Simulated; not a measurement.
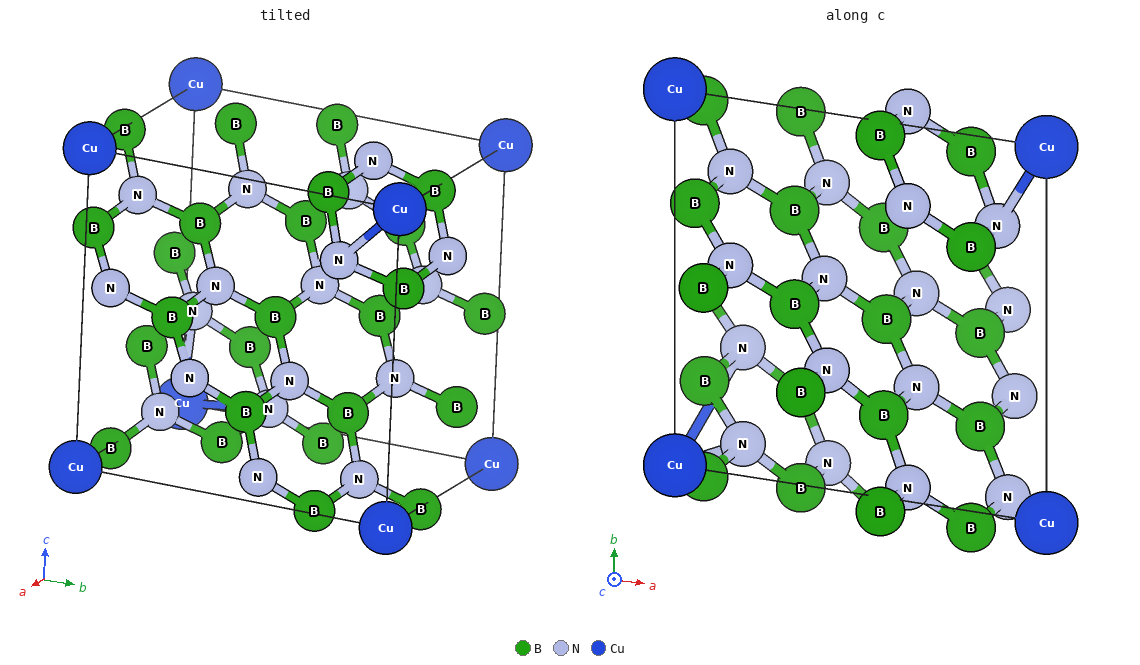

Ball-and-stick representation of a periodic structure, projected slightly off an axis and along the c axis. The frame is the simulation cell; atoms at its boundary are shown with their periodic copies. Cell: a = 6.660 Å, b = 6.660 Å, c = 6.660 Å, α = 97.63°, β = 97.63°, γ = 97.63°.

The material is CuB$_{16}$N$_{16}$. The cell has 33 atoms, namely 1 Cu, 16 B, 16 N.

The structure was taken from a structure listed in the Materials Project, repeated into a supercell with a point defect put in. The atoms were relaxed in a fixed cell with DFT PBE+D3(BJ), scalar-relativistic, plane waves, PAW.

The PBE+D3(BJ) relaxation behind this (33 atoms in its input) took 3.8 min on 4 threads of Arm Neoverse V1, with a peak memory of 0.97 GiB. The host was shared, and the program was a development build.
